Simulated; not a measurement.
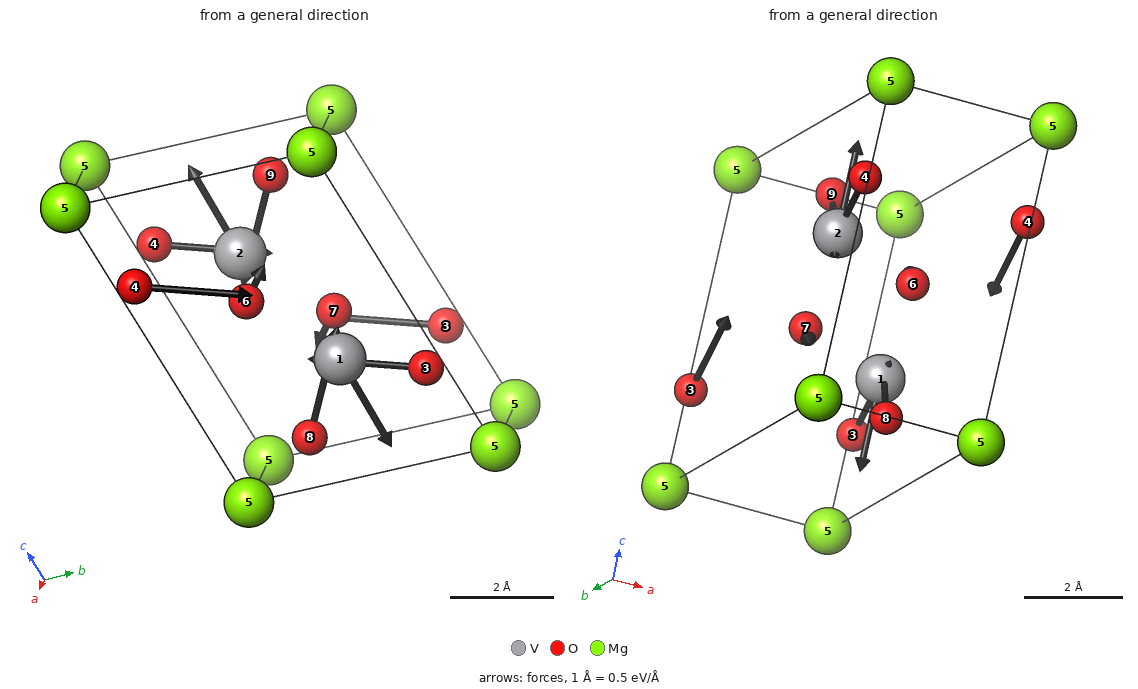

The image is a spheres-only drawing of a crystal, viewed from two general directions. The frame is the cell (the run's own, in a reduced setting); atoms at its boundary are shown with their periodic copies. The arrows are the computed forces on the atoms.

System: MgV2O6. Level of theory and settings: DFT, PAW plane waves, r2SCAN, a cutoff energy of 500 eV, k-points about 0.32 Å⁻¹ apart, Fermi-Dirac smearing of 0.1 eV, no spin polarisation.

Is the structure at a minimum of the energy?

No. The atoms still feel forces of up to about 1 eV/Å, far above a usual threshold of 0.01 to 0.03 eV/Å.

Which atom feels the largest force?

O3, O4, O8 and O9, about 1 eV/Å.

Where the cell comes from: a structure as deposited in the Crystallography Open Database, scaled to 104.2 % of the listed volume. No relaxation was applied. It went into a calculation with the program.

Timing: the run behind this (9 atoms in its input) took 2 min (wall time) on one thread of Arm Neoverse V1, with a peak memory of 0.83 GiB. The host was shared with other jobs. The program was a development build.
